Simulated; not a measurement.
# Calculations on ZrB

## 1. Vibrations

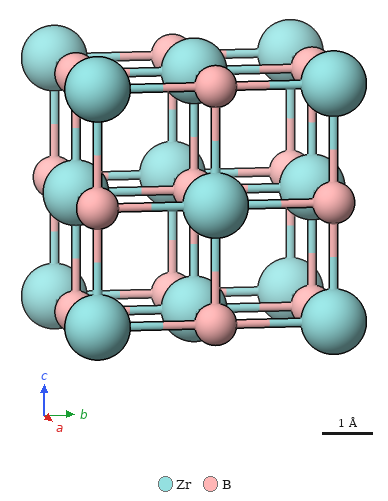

Lattice vibrations of crystalline ZrB relaxed at 8 GPa, space group Fm-3m (No. 225), at the zone centre. Style: ball-and-stick. Shown: the conventional cell (4 times the calculation's cell), slightly off an axis. Lengths and directions refer to the drawn axes.

Method: DFT PBE, scalar-relativistic, plane waves, PAW.

Input file:
```yaml
crystal:
  lattice:
    - [0.0, 2.4159271936, 2.4159271936]
    - [2.4159271936, 0.0, 2.4159271936]
    - [2.4159271936, 2.4159271936, 0.0]
  atoms:
    - { symbol: Zr, position: [0.0, 0.0, 0.0] }
    - { symbol: B, position: [0.5, 0.5, 0.5] }
basis:
  ecutwfc: 420
kpoints:
  mp_grid: { grid: [16, 16, 16] }
hamiltonian:
  xc: pbe
scf:
  occupations: { method: fermi_dirac, width: 0.15 }
output:
  eigenvalues: true
phonons:
  method: dfpt
  eigenvectors: true
```

Command:
```bash
dft run input.yaml --threads 1 --pin off --max-ram 3072MiB --backend cpu --events-out ev --progress --plain --runs-dir out
```

The frequencies depend somewhat on the k-mesh and the smearing.

> List the optical modes.

The calculation's cell holds 2 atoms, so there are 3 optical modes, in 1 level. The optical modes span T₁u. No level is unstable.

```csv
level,symmetry,frequency (cm⁻¹),activity
1,T₁u,458,infrared-active
```

The crystal is a metal, so free carriers screen the infrared response.

The modes drawn as arrows (one member of each degenerate set):

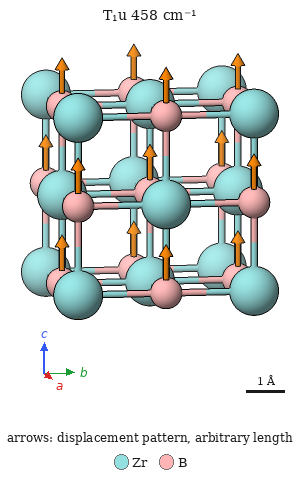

## 2. One mode

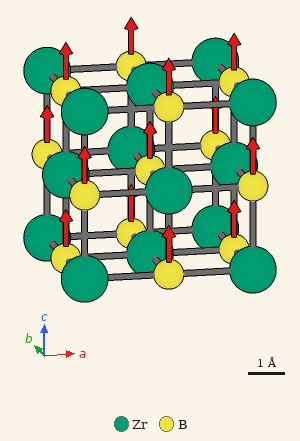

One vibrational mode of a crystal of ZrB at 0.98 times its rest volume at the zone centre. The red arrows are the displacements of the atoms (eigenvector over the root of the mass), of arbitrary overall length and sign. The picture is a ball-and-stick view of the conventional cell (4 times the calculation's cell), seen slightly off an axis. Lengths and directions refer to the drawn axes.

All numbers below come from an electronic-structure code, DFT PBE, scalar-relativistic, plane waves, PAW. (plane-wave cutoff 420 eV; k-point mesh 14 × 14 × 14; occupations fermi dirac; smearing width 0.15 eV; no spin polarisation)

The frequencies depend somewhat on the k-mesh and the smearing.

Q: Give the symmetry, activity and frequency of this mode.

A: This is the T₁u mode (triply degenerate; one member of the set is drawn) at 441 cm⁻¹, the only optical level, infrared-active by symmetry. The B sublattice moves against the Zr sublattice, along c; it stretches the shortest B–Zr bonds (2.44 Å); the kinetic energy is shared as B 89 %, Zr 11 %. The crystal is a metal, so free carriers screen the infrared response.

## 3. One mode

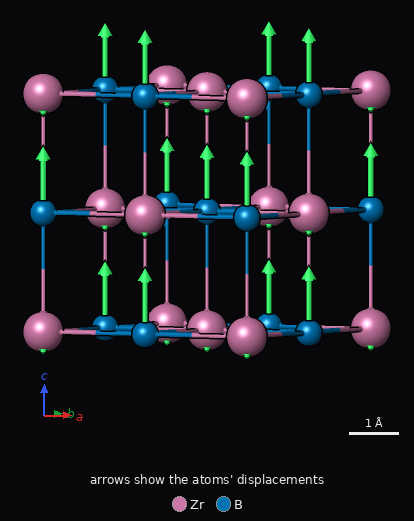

One vibrational mode of a crystal of ZrB at 1.02 times its rest volume at the zone centre. The green arrows are the displacements of the atoms (eigenvector over the root of the mass), of arbitrary overall length and sign. The picture is a ball-and-stick view of the conventional cell (4 times the calculation's cell), seen from a free direction. Lengths and directions refer to the drawn axes.

All numbers below come from DFT PBE, scalar-relativistic, plane waves, PAW. Set-up: plane-wave cutoff 420 eV; k-point mesh 14 × 14 × 14; occupations fermi dirac; smearing width 0.15 eV; no spin polarisation.

The frequencies depend somewhat on the k-mesh and the smearing.

**What mode is this, and where does it lie in the spectrum?**

This is the T₁u mode (triply degenerate; one member of the set is drawn) at 51.3 meV, the only optical level, infrared-active by symmetry. The B sublattice moves against the Zr sublattice, along c; it stretches the shortest B–Zr bonds (2.47 Å); the kinetic energy is shared as B 89 %, Zr 11 %. The crystal is a metal, so free carriers screen the infrared response.

## 4. Softest mode

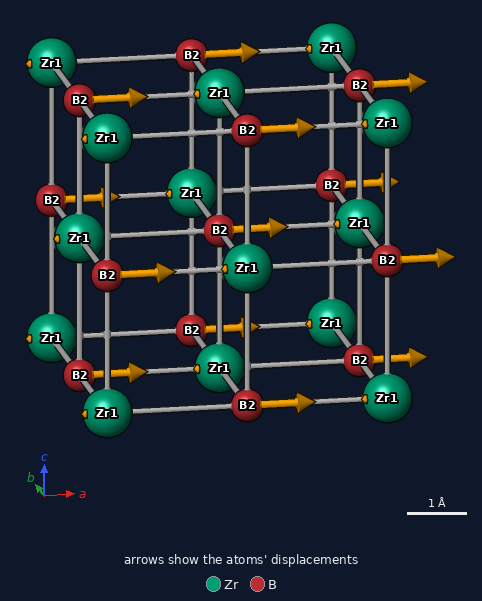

The lowest optical mode of crystalline ZrB, space group Fm-3m (No. 225), at the zone centre. The orange arrows give the relative displacements of the atoms. The picture is a ball-and-stick view of the conventional cell (4 times the calculation's cell), seen slightly off an axis. Lengths and directions refer to the drawn axes.

All numbers below come from an electronic-structure code, DFT PBE, scalar-relativistic, plane waves, PAW.

Input file:
```yaml
crystal:
  lattice:
    - [0.0, 2.4532548557, 2.4532548557]
    - [2.4532548557, 0.0, 2.4532548557]
    - [2.4532548557, 2.4532548557, 0.0]
  atoms:
    - { symbol: Zr, position: [0.0, 0.0, 0.0] }
    - { symbol: B, position: [0.5, 0.5, 0.5] }
basis:
  ecutwfc: 420
kpoints:
  mp_grid: { grid: [14, 14, 14] }
hamiltonian:
  xc: pbe
scf:
  occupations: { method: fermi_dirac, width: 0.15 }
output:
  eigenvalues: true
phonons:
  method: dfpt
  eigenvectors: true
```

Launched with:
```bash
dft run input.yaml --threads 1 --pin off --max-ram 3072MiB --backend cpu --events-out ev --progress --plain --runs-dir out
```

The frequencies depend somewhat on the k-mesh and the smearing.

Question: Is the structure stable against all modes at this point?

Answer: Yes: this softest mode has a real frequency, and so have all others here. That speaks for this wave vector alone: the rest of the zone wasn't checked in this run. This is the T₁u mode (triply degenerate; one member of the set is drawn) at 12.8 THz, the only optical level, infrared-active by symmetry. The B sublattice moves against the Zr sublattice, along a; it stretches the shortest B–Zr bonds (2.45 Å); the kinetic energy is shared as B 89 %, Zr 11 %. The crystal is a metal, so free carriers screen the infrared response.

## 5. Softest mode

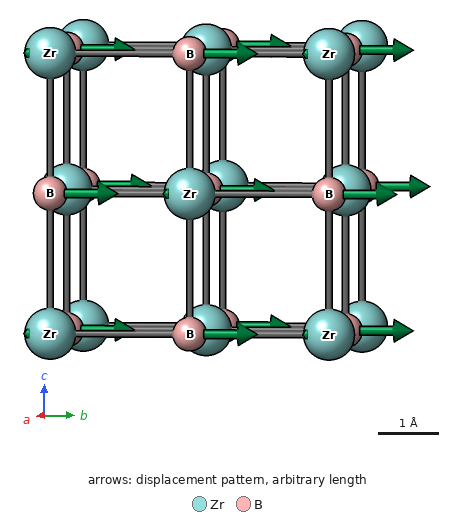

The lowest optical mode of a crystal of ZrB relaxed at 25 GPa, space group Fm-3m (No. 225), at the zone centre. Displacements are drawn as green arrows; their common scale and sign are arbitrary. The picture is a ball-and-stick view of the conventional cell (4 times the calculation's cell), seen from a free direction. Lengths and directions refer to the drawn axes.

Method: DFT PBE, scalar-relativistic, plane waves, PAW.

Input
```yaml
crystal:
  lattice:
    - [0.0, 2.3541476499, 2.3541476499]
    - [2.3541476499, 0.0, 2.3541476499]
    - [2.3541476499, 2.3541476499, 0.0]
  atoms:
    - { symbol: Zr, position: [0.0, 0.0, 0.0] }
    - { symbol: B, position: [0.5, 0.5, 0.5] }
basis:
  ecutwfc: 420
kpoints:
  mp_grid: { grid: [16, 16, 16] }
hamiltonian:
  xc: pbe
scf:
  occupations: { method: fermi_dirac, width: 0.15 }
output:
  eigenvalues: true
phonons:
  method: dfpt
  eigenvectors: true
```

Command:
```bash
dft run input.yaml --threads 1 --pin off --max-ram 3072MiB --backend cpu --events-out ev --progress --plain --runs-dir out
```

The frequencies depend somewhat on the k-mesh and the smearing.

Is the structure stable against all modes at this point?

Answer. Yes: this softest mode has a real frequency, and so have all others here. That speaks for this wave vector alone: the rest of the zone wasn't checked in this run. This is the T₁u mode (triply degenerate; one member of the set is drawn) at 510 cm⁻¹, the only optical level, infrared-active by symmetry. The B sublattice moves against the Zr sublattice, along b; it stretches the shortest B–Zr bonds (2.35 Å); the kinetic energy is shared as B 89 %, Zr 11 %. The crystal is a metal, so free carriers screen the infrared response.

Timing: 5 timed runs behind this (PBE phonon) needed 16 to 22 s of wall time each (median 21 s), on one thread of Arm Neoverse V2 or Intel Xeon Platinum 8488C (Sapphire Rapids). The hosts were shared, so the times are rough. The program was a development build.
